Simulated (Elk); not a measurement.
**Field-gradient calculation, with input and output: TiO (part 2 of 2)**

Continued. System: TiO (Fm-3m, 2 atoms in the cell). Method: DFT, PBE, all-electron APW+lo, Dirac cores, scalar-relativistic bands, no spin polarisation (Elk 11.2.3 (patched build)); R·Gmax 8, 12×12×12 k-mesh. The structure derives from an entry of the Crystallography Open Database. The run did not end well. It belongs to a series of runs on one base structure; here: linear mixing, beta0 = 0.8.

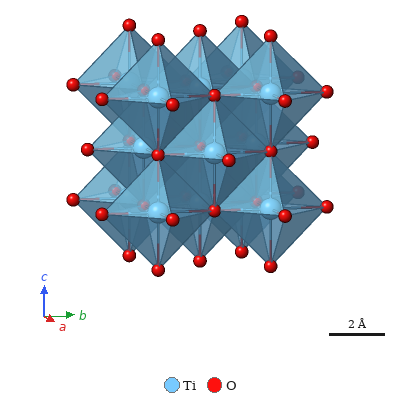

Fig. 1: The structure as given in the input (polyhedral view of the cell 4 times as large as that of the calculation, set on its symmetry axes, seen slightly off an axis; polyhedra are completed across the faces of the cell).

INFO.OUT, continued:
```
Charges :
 core                        :    12.00000000
 valence                     :    18.00000000
 interstitial                :    3.069084323
 muffin-tins (core leakage)
  species : 1 (Ti)
   atom 1                    :    20.99133408     ( -0.2376619488E-06)
  species : 2 (O)
   atom 1                    :    5.939581600     ( -0.1800671909E-06)
 total in muffin-tins        :    26.93091568
 total calculated charge     :    29.99964599
 total charge                :    30.00000000
 error                       :   0.3540139010E-03

RMS change in Kohn-Sham potential (target) :   0.9105119963     (  0.1000000000E-05)
Absolute change in total energy (target)   :    5.153305281     (  0.1000000000E-04)

[... loops left out ...]

┌──────────────────┐
│ Loop number : 59 │
└──────────────────┘

Energies :
 Fermi                       :     0.77391063091273
 sum of occupied eigenvalues :     -466.90440695208
 electron kinetic            :      950.35446024155
 core electron kinetic       :      931.99482342039
 Coulomb                     :     -1731.4410755367
 Coulomb potential           :     -1370.6502234936
 nuclear-nuclear             :     -178.49348214798
 electron-nuclear            :     -1739.7390334110
 Hartree                     :      186.79144002224
 Madelung                    :     -1046.1159637899
 xc potential                :     -46.608643700054
 exchange                    :     -47.578716555669
 correlation                 :     -1.3315972842411
 electron entropic           :    -0.46325967278912E-03
 total energy                :     -829.99739239472

Density of states at Fermi energy :    15.79948174
 (states/Hartree/unit cell)

Estimated indirect band gap :   0.1575595389E-02
 from k-point 67 to k-point 15
Estimated direct band gap   :   0.1707521389E-01
 at k-point 67

Charges :
 core                        :    12.00000000
 valence                     :    18.00000000
 interstitial                :    6.904639090
 muffin-tins (core leakage)
  species : 1 (Ti)
   atom 1                    :    12.23924690     (  0.3518115861E-06)
  species : 2 (O)
   atom 1                    :    10.85611401     ( -0.2560072234E-06)
 total in muffin-tins        :    23.09536091
 total calculated charge     :    29.99986007
 total charge                :    30.00000000
 error                       :   0.1399286177E-03

RMS change in Kohn-Sham potential (target) :    10.24267590     (  0.1000000000E-05)
Absolute change in total energy (target)   :    210.1210031     (  0.1000000000E-04)

┌──────────────────┐
│ Loop number : 60 │
└──────────────────┘

Reached self-consistent loops maximum

Energies :
 Fermi                       :     -1.2348365804467
 sum of occupied eigenvalues :     -594.31916401699
 electron kinetic            :      829.69244813172
 core electron kinetic       :      763.58279342312
 Coulomb                     :     -1862.5506155263
 Coulomb potential           :     -1294.1992318558
 nuclear-nuclear             :     -178.49348214798
 electron-nuclear            :     -2080.2098120881
 Hartree                     :      396.15267870979
 Madelung                    :     -1215.4509995984
 xc potential                :     -129.81238029291
 exchange                    :     -58.337243321668
 correlation                 :     -1.4532355464008
 electron entropic           :    -0.78463403951696E-11
 total energy                :     -1092.6486462626

Density of states at Fermi energy :   0.3334436440E-07
 (states/Hartree/unit cell)

Estimated indirect band gap :    1.336920981
 from k-point 43 to k-point 1
Estimated direct band gap   :    1.337622086
 at k-point 1

Charges :
 core                        :    12.00000000
 valence                     :    18.00000000
 interstitial                :   0.7671443958E-01
 muffin-tins (core leakage)
  species : 1 (Ti)
   atom 1                    :    27.92182699     ( -0.2481875079E-06)
  species : 2 (O)
   atom 1                    :    2.001458567     (  0.4426693967E-07)
 total in muffin-tins        :    29.92328556
 total calculated charge     :    30.00007341
 total charge                :    30.00000000
 error                       :   0.7341074009E-04

┌──────────────────────────────┐
│ Self-consistent loop stopped │
└──────────────────────────────┘

Warning : forces by one radial function for each l from d on (see nxlo)

Warning : the occupied levels lie far from the species files' linearisation energy :    1.461398387

Warning : forces or DFT+U at lmaxo under 8 : 7

Wrote STATE.OUT

Warning : forces can be off the total's slope at a low rgkmax or by a GGA

Forces :
 species :    1 (Ti)
  atom :    1
   Hellmann-Feynman          :     0.00000000    0.00000000   -0.00000000
   IBS                       :    -0.00000000   -0.00000000    0.00000000
   total force               :     0.00000000   -0.00000000    0.00000000
   total magnitude           :     0.00000000
 species :    2 (O)
  atom :    1
   Hellmann-Feynman          :    -0.00000000    0.00000000    0.00000000
   IBS                       :     0.00000000   -0.00000000   -0.00000000
   total force               :    -0.00000000    0.00000000   -0.00000000
   total magnitude           :     0.00000000
```

File EFG.OUT:
```
(electric field gradient tensor is in Cartesian coordinates)


Species :    1 (Ti), atom :    1

 EFG tensor :
  0.4865402575E-16  0.7957353994E-16  0.5609343593E-16
  0.7957353994E-16 -0.3479127431E-16  0.6839847712E-17
  0.5609343593E-16  0.6839847712E-17 -0.1386275144E-16
 trace :  -0.6363272536E-30
 eigenvalues :
 -0.9138790073E-16 -0.2604380443E-16  0.1174317052E-15


Species :    2 (O), atom :    1

 EFG tensor :
 -0.3501778871E-15  0.4202345849E-16  0.9065137837E-16
  0.4202345849E-16  0.3918680047E-15 -0.2965939698E-16
  0.9065137837E-16 -0.2965939698E-16 -0.4169011762E-16
 trace :   0.3648481687E-29
 eigenvalues :
 -0.3778828270E-15 -0.1776689780E-16  0.3956497248E-15
```

File MOSSBAUER.OUT:
```
Species :    1 (Ti), atom :    1

 approximate nuclear radius :   0.6805665174E-04
 number of mesh points to nuclear radius :    357
 Thomson radius :   0.1171529799E-02
 number of mesh points to Thomson radius :    533

 Contact density :
  at nuclear center         :    9770.092305
  at nuclear surface        :    8389.113645
  average in nuclear volume :    8466.800239
  at Thomson radius         :    7420.939154
  average in Thomson volume :    7579.852357


Species :    2 (O), atom :    1

 approximate nuclear radius :   0.5115538663E-04
 number of mesh points to nuclear radius :    195
 Thomson radius :   0.4260108362E-03
 number of mesh points to Thomson radius :    277

 Contact density :
  at nuclear center         :    313.6508034
  at nuclear surface        :    308.0983559
  average in nuclear volume :    308.5004360
  at Thomson radius         :    304.0214676
  average in Thomson volume :    304.8616765
```

File LINENGY.OUT:
```
Species : 1 (Ti), atom : 1
 APW functions :
  l = 0, energy derivative = 0 :   0.1500000000
  l = 1, energy derivative = 0 :   0.1500000000
  l = 2, energy derivative = 0 :   0.1500000000
  l = 3, energy derivative = 0 :   0.1500000000
  l = 4, energy derivative = 0 :   0.1500000000
  l = 5, energy derivative = 0 :   0.1500000000
  l = 6, energy derivative = 0 :   0.1500000000
  l = 7, energy derivative = 0 :   0.1500000000
  l = 8, energy derivative = 0 :   0.1500000000
  l = 9, energy derivative = 0 :   0.1500000000
  l = 10, energy derivative = 0 :   0.1500000000
 local-orbital functions :
  l.o. = 1, l = 0, energy derivative = 0 :   0.1500000000
  l.o. = 1, l = 0, energy derivative = 1 :   0.1500000000
  l.o. = 2, l = 1, energy derivative = 0 :   0.1500000000
  l.o. = 2, l = 1, energy derivative = 1 :   0.1500000000
  l.o. = 3, l = 2, energy derivative = 0 :   0.1500000000
  l.o. = 3, l = 2, energy derivative = 1 :   0.1500000000
  l.o. = 4, l = 0, energy derivative = 0 :   0.1500000000
  l.o. = 4, l = 0, energy derivative = 0 :   -3.700036716
  l.o. = 5, l = 1, energy derivative = 0 :   0.1500000000
  l.o. = 5, l = 1, energy derivative = 0 :   -2.766399559
  l.o. = 6, l = 2, energy derivative = 0 :   0.1500000000
  l.o. = 6, l = 2, energy derivative = 1 :   0.1500000000
  l.o. = 6, l = 2, energy derivative = 2 :   0.1500000000

Species : 2 (O), atom : 1
 APW functions :
  l = 0, energy derivative = 0 :   0.1500000000
  l = 1, energy derivative = 0 :   0.1500000000
  l = 2, energy derivative = 0 :   0.1500000000
  l = 3, energy derivative = 0 :   0.1500000000
  l = 4, energy derivative = 0 :   0.1500000000
  l = 5, energy derivative = 0 :   0.1500000000
  l = 6, energy derivative = 0 :   0.1500000000
  l = 7, energy derivative = 0 :   0.1500000000
  l = 8, energy derivative = 0 :   0.1500000000
  l = 9, energy derivative = 0 :   0.1500000000
  l = 10, energy derivative = 0 :   0.1500000000
 local-orbital functions :
  l.o. = 1, l = 0, energy derivative = 0 :   0.1500000000
  l.o. = 1, l = 0, energy derivative = 1 :   0.1500000000
  l.o. = 2, l = 1, energy derivative = 0 :   0.1500000000
  l.o. = 2, l = 1, energy derivative = 1 :   0.1500000000
  l.o. = 3, l = 0, energy derivative = 0 :   0.1500000000
  l.o. = 3, l = 0, energy derivative = 0 :  -0.8727000000
  l.o. = 4, l = 1, energy derivative = 0 :   0.1500000000
  l.o. = 4, l = 1, energy derivative = 1 :   0.1500000000
  l.o. = 4, l = 1, energy derivative = 2 :   0.1500000000
```

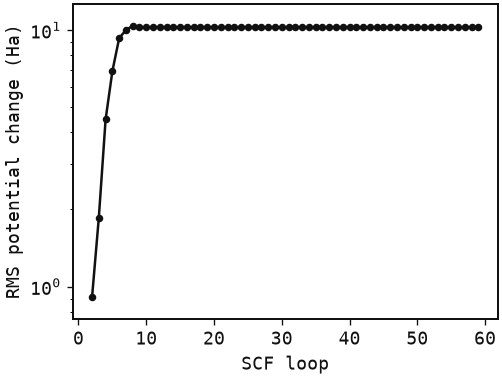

Fig. 2: Convergence of the self-consistent field: RMS potential change against the SCF loop. The energy jumps back and forth between two values on alternate steps while the residual stays near 10, so the iteration is locked in a two-step cycle.

The run was set up as follows.

The input (elk.in):
```
tasks
  0
  110
  115

xctype
  20

rgkmax
  8.0

gmaxvr
  16.0

lmaxapw
  10

lmaxo
  7

lmaxi
  3

nrmtscf
  2.0

nempty
  8

epspot
  1e-06

epsengy
  1e-05

maxscl
  60

hmaxvr
  6.0

lradstp
  4

swidth
  0.003

mixtype
  0

beta0
  0.8

tforce
  .true.

sppath
  './'

avec
  0.00000000000 4.05629712651 4.05629712651
  4.05629712651 0.00000000000 4.05629712651
  4.05629712651 4.05629712651 0.00000000000

atoms
  2
  'Ti.in'
  1
  0.000000000000 0.000000000000 0.000000000000   0.000 0.000 0.000
  'O.in'
  1
  0.500000000000 0.500000000000 0.500000000000   0.000 0.000 0.000

ngridk
  12 12 12
```

What the run reported:

| quantity | value |
| --- | --- |
| outcome | not converged |
| space group (tolerance 0.01 Å) | Fm-3m (225) |
| total energy | −1092.648646 hartree |
| Fermi energy | −1.234837 hartree |
| gap on the k-point mesh | 36.38 eV |
| hardware | 1 CPU thread, shared host |
| wall time | 2.5 min |
| peak memory | 0.06 GiB |

The run did not converge. Its last values are not results. The program warns: could not find 1 linearisation energies (in several loops); could not find 2 linearisation energies (in several loops).
